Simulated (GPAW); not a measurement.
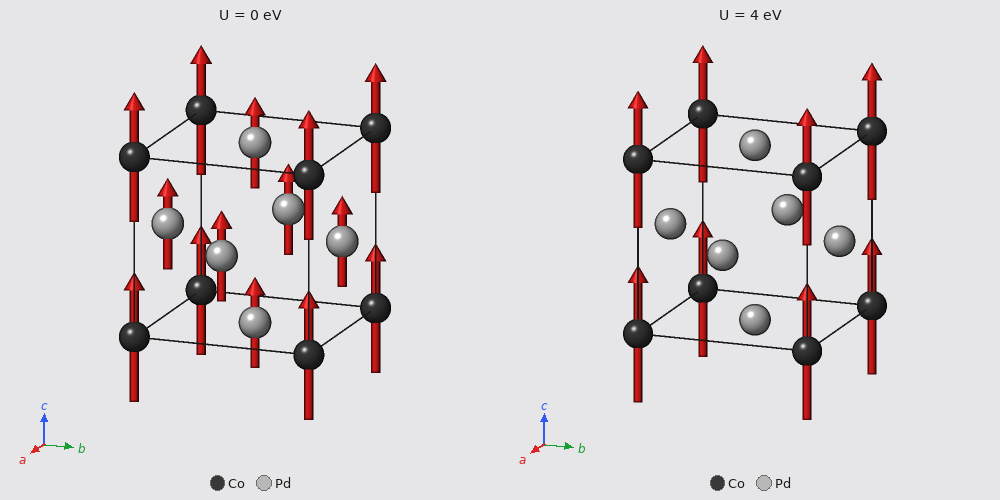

CoPd3, Cu₃Au (L1₂) type, space group Pm-3m (No. 221), a = 3.850 Å, b = 3.850 Å, c = 3.850 Å, α = 90.00°, β = 90.00°, γ = 90.00°. The run's cell of 4 atoms at the smallest and the largest U, with site moments above 0.25 μB as arrows (red up, blue down). The cell is a structure listed in the Materials Project. It needn't be the stable form of this composition.

One fixed geometry was run with a growing Hubbard U on Co d. Alike in all runs: GPAW 26.7.0; functional PBEsol; potentials PAW data sets generated in the run's folder for this functional; cutoff 600 eV; k mesh 6 × 6 × 6 on the run's cell of 4 atoms; occupations fermi-dirac, width 0.05 eV; collinear spin, ferromagnetic start; no spin-orbit coupling.

```tsv
U (eV)	gap (eV)	mean size of the moment on Co (μB)	pressure (GPa)
0	metal	1.96	-7.2
1	?	?	?
2	metal	2.23	-3.6
3	metal	2.36	-2.0
4	metal	2.47	-0.3
```

### What would you expect at U = 1 eV?

At U = 1 eV the run gave no gap, 2.11 μB on Co and a pressure of -5.4 GPa. A straight line between the neighbouring rows gives 2.10 μB, which is close.

Total energies at different U can't be compared. Each run keeps the state that it reached from its start, which need not be the lowest.

Caveat: a Hubbard U is seldom apt in metals and their alloys, so what it brings about there may be an artefact.

Wall time of the runs with 4 atoms in the input: PBEsol band structure, 6.7 min; PBEsol+U band structure (4 runs), 6.8 to 7.3 min each. They ran on one thread of Arm Neoverse V2. The times give a sense of scale, and aren't a controlled comparison. The hosts were shared with other jobs, which can slow a run.
